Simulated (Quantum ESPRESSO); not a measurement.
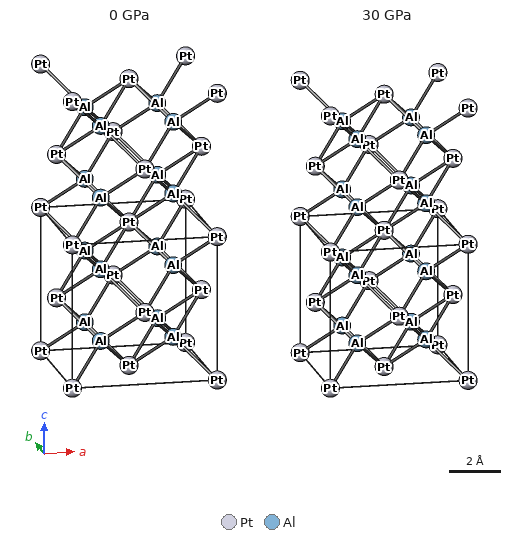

Crystalline Al2Pt (set up in Fm-3m), relaxed (cell and atoms) at several target pressures. The picture shows the first and the last member. A ball-and-stick model of the conventional cell (4 times the calculation's cell), repeated 1 × 1 × 2 with one cell outlined, seen slightly off an axis. Lengths and directions refer to the drawn axes.

Computed with Quantum ESPRESSO 7.5: PBEsol, GBRV 1.5 PBEsol. (plane-wave cutoff 707.5 eV; k-point mesh 8 × 8 × 8; occupations fermi-dirac; smearing width 0.05 eV; no spin polarisation)

| pressure (GPa) | volume (Å³/atom) | a (Å) |
| --- | --- | --- |
| 0 | 17.065 | 5.894 |
| 2 | 16.827 | 5.867 |
| 5 | 16.503 | 5.829 |
| 10 | ? | ? |
| 20 | 15.246 | 5.677 |
| 30 | 14.623 | 5.598 |

One row is withheld. What does the calculation give there?

Murnaghan's form V = V₀(1 + B′P/B₀)^(−1/B′), with V₀ = 17.065 Å³ from the row at zero pressure, fits the other rows with B₀ = 140 GPa and B′ = 4.07 (largest miss 0.005 Å³). At 10 GPa it gives 17.065 × (1 + 4.07 × 10/140)^(−1/4.07) = 16.028 Å³ per atom. The calculation gives 16.026 Å³/atom (a = 5.772 Å). The estimate is 0.002 Å³/atom too high. From the first member to the last: Al–Pt 2.552 → 2.424 Å.

The whole series:

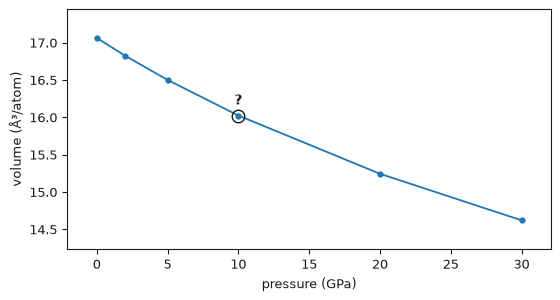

Whether another phase lies lower wasn't checked.

Cost: 6 timed runs behind this (PBEsol cell relaxation; inputs of 3 atoms) took 30 to 39 s of wall time each (median 36 s), on 2 MPI ranks of Intel Xeon 6975P-C (Granite Rapids). Launch command: `OMP_NUM_THREADS=1 mpirun -n 2 pw.x -nk 2 -in pw.in > pw.out`. The hosts were shared with other jobs, which can slow a run.
